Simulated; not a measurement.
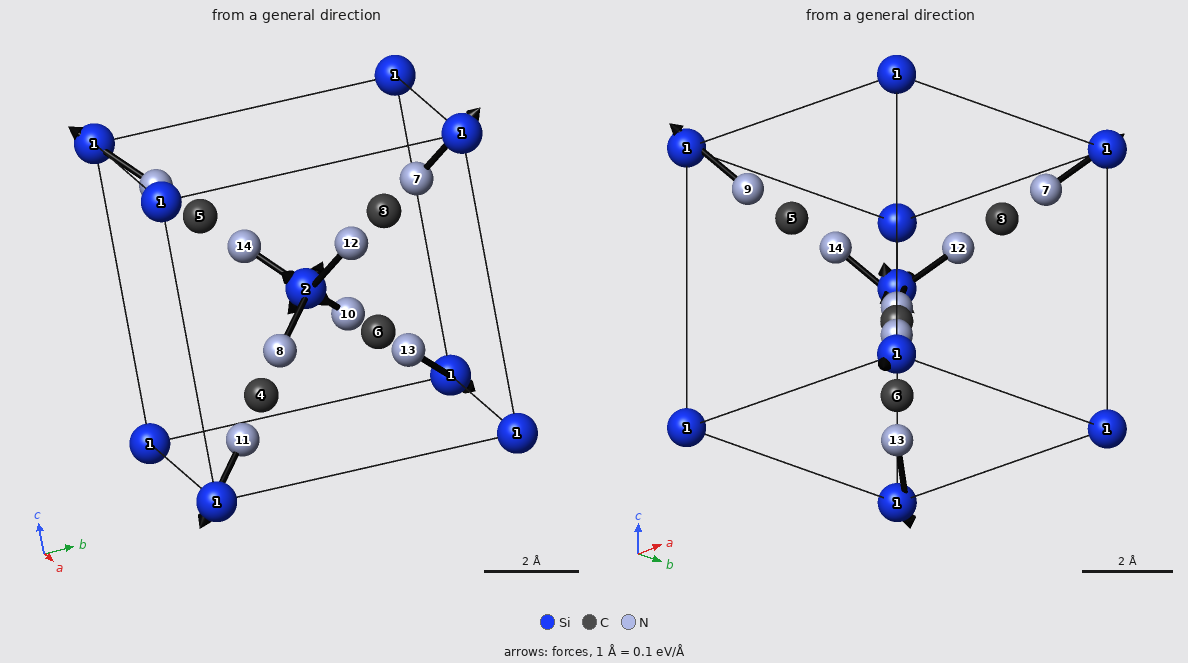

A spheres-only rendering, viewed from two general directions. Thin lines show the simulation cell, with boundary atoms drawn in all their periodic places. The arrows are the computed forces on the atoms.

System: SiC₂N₄. Computational set-up: DFT PBE, scalar-relativistic, plane waves, PAW, a 420 eV plane-wave basis, a 4×4×4 sampling of the Brillouin zone, Gaussian smearing of 0.05 eV, no spin polarisation.

### Is this an equilibrium geometry?

No. The atoms still feel forces of up to about 0.2 eV/Å, above a usual threshold of 0.01 to 0.03 eV/Å.

The structure comes from a structure as deposited in the Crystallography Open Database. The cell was then strained or its atoms displaced on purpose. A calculation with the program used it as input.

Run time: the PBE single point behind this (14 atoms in its input) took 6.9 s on 4 threads of Intel Xeon at 2.7 GHz, with a peak memory of 0.77 GiB. The host was shared with other jobs. The program was a development build.
